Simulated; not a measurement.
## Electronic structure of RbBr in real space

The calculation's input:

```
crystal:
  lattice:
    - [0.0, 3.4559503595, 3.4559503595]
    - [3.4559503595, 0.0, 3.4559503595]
    - [3.4559503595, 3.4559503595, 0.0]
  atoms:
    - { symbol: Rb, position: [0.0, 0.0, 0.0] }
    - { symbol: Br, position: [0.5, 0.5, 0.5] }
basis:
  ecutwfc: 420
kpoints:
  mp_grid: { grid: [6, 6, 6] }
hamiltonian:
  xc: pbe
scf:
  occupations: { method: gaussian, width: 0.02 }
output:
  forces: true
  stress: true
  eigenvalues: true
  write_density: true
  write_potential: true
  elf: true
  volumetric_format: npy
relax:
  adjacent_minimum: "off"
  f_tol: 0.005
  max_steps: 80
  cell: { stress_tol: 0.05 }
```

Command:

```sh
dft run input.yaml --threads 4 --pin off --max-ram 8192MiB --backend cpu --events-out ev --progress --plain --runs-dir out
```

Below, planes, directions and counts refer to the conventional cell (a = 7.01 Å, b = 7.01 Å, c = 7.01 Å, α = 90.00°, β = 90.00°, γ = 90.00°).

The fields are those of the run's last geometry, not of the input's.

Space group Fm-3m; a cell that goes back to a database of computed crystals (as listed there, or changed since), not necessarily the ambient phase.

All numbers below come from DFT PBE, scalar-relativistic, plane waves, PAW.

In a PAW calculation such maps are meaningful between the atoms, not at the nuclei.

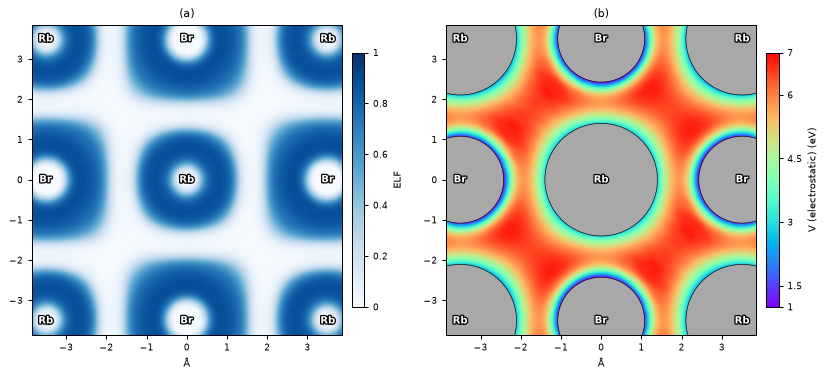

Figure 1. (a) ELF; (b) electrostatic potential (local pseudopotential plus Hartree) felt by an electron on the (001) plane of the conventional cell. Grey discs cover the atomic cores in the potential map.

Interpret the plot.

Answer.
- Atoms in the plane: Rb and Br.
- Rb–Br (3.51 Å): the ELF is about 0.05 at the midpoint; a closed-shell, largely ionic contact.
- The features right at Rb lie inside the PAW spheres, where the map follows smoothed inner orbitals and isn't to be read closely.
- Outside the cores the potential energy rises away from the atoms and is highest about 1.9 Å from the nearest atoms; its zero is arbitrary.

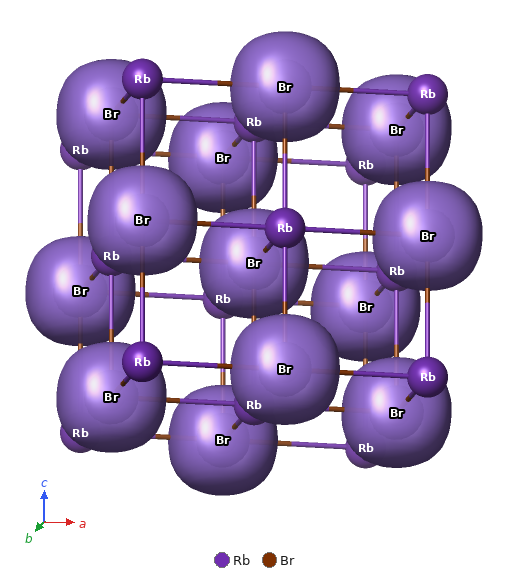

Figure 2. Isosurface of the electron localisation function at 0.75 (purple), seen at an oblique angle. Only the valence region is drawn (cores and ρ < 0.01 e/Å³ removed). Sticks mark near contacts.

Where are the electrons localised?

Answer. The ELF exceeds this value in four regions wrapped around Br (the valence shell of each), counted in one cell of 8 atoms. Regions shared between cells count once.

Does the calculation give a band gap?

Answer. It is gapped, with a Kohn–Sham gap of 4.2 eV on the k-point mesh (the band edges may lie off the mesh, which would make the gap smaller).

Time and hardware: a run of the PBE cell relaxation behind this (2 atoms in its input) took 1.8 s of wall time on 4 threads of Arm Neoverse V1, with a peak memory of 0.34 GiB. The host was shared with other jobs. The program was a development build.
